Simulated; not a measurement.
System: Cu, space group Fm-3m (No. 225).

Input file:
```
crystal:
  lattice:
    - [0.0, 1.8151656788, 1.8151656788]
    - [1.8151656788, 0.0, 1.8151656788]
    - [1.8151656788, 1.8151656788, 0.0]
  atoms:
    - { symbol: Cu, position: [0.0, 0.0, 0.0] }
basis:
  ecutwfc: 420
kpoints:
  mp_grid: { grid: [20, 20, 20] }
hamiltonian:
  xc: pbe
scf:
  occupations: { method: fermi_dirac, width: 0.15 }
output:
  eigenvalues: true
phonons:
  method: dfpt
  eigenvectors: true
  qmesh: [2, 2, 2]
  temperatures: { t_max: 1000, t_step: 100 }
  qpath:
    path:
      - [[0.0, 0.0, 0.0], [0.5, 0.0, 0.5], [0.625, 0.25, 0.625]]
      - [[0.375, 0.375, 0.75], [0.0, 0.0, 0.0], [0.5, 0.5, 0.5], [0.5, 0.25, 0.75], [0.5, 0.0, 0.5]]
    npoints: 8
```

Launched with:
```bash
dft run input.yaml --threads 1 --pin off --max-ram 3072MiB --backend cpu --events-out ev --progress --plain --runs-dir out
```

Computed with an electronic-structure code: harmonic phonon frequencies at the irreducible points of a q mesh with atoms at rest in the given cell, q in fractions of the reciprocal cell vectors, no long-range term at q = 0, imaginary frequencies are negative, the first points where there are many; plane waves with PAW datasets. Level: PBE, no spin polarisation.

wave cutoff 420 eV; k mesh 20×20×20; occupations Fermi–Dirac; smearing width 0.15 eV; pressure 0 GPa; phonon method linear response; q mesh 2×2×2.

Describe the result: the phonon frequencies at several wave vectors (in fractions of the reciprocal vectors of the given cell).

No frequency is imaginary, so the structure is stable to these displacements at the wave vectors computed. The highest mode among the wave vectors computed lies at 242.5 cm⁻¹, at (0 0 −0.5).

```csv
at,frequency (cm⁻¹)
(0 0 0),0.0
(0 0 0),0.0
(0 0 0),0.0
(0 0 -0.5),113.2
(0 0 -0.5),113.2
(0 0 -0.5),242.5
(0 -0.5 -0.5),168.0
(0 -0.5 -0.5),168.0
(0 -0.5 -0.5),237.9
```

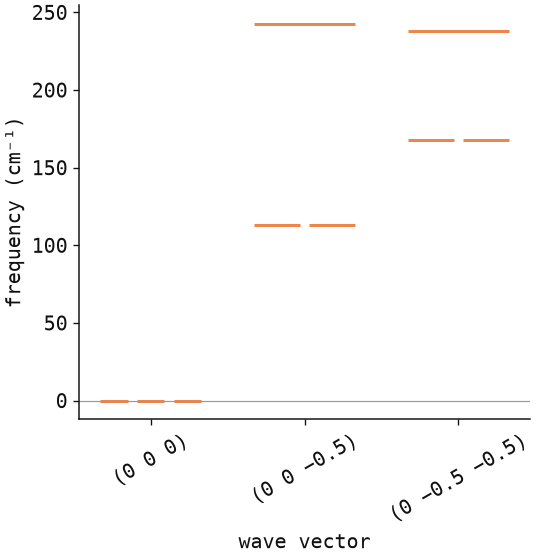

Imaginary frequencies are drawn as negative.

Caveats: metal sensitive to the k mesh.

Time and hardware: the PBE phonon run behind this took 61 s (wall time) on one thread of AMD EPYC 7R13 (Zen 3), with a peak memory of 1.2 GiB. The host was shared, and the program was a development build.
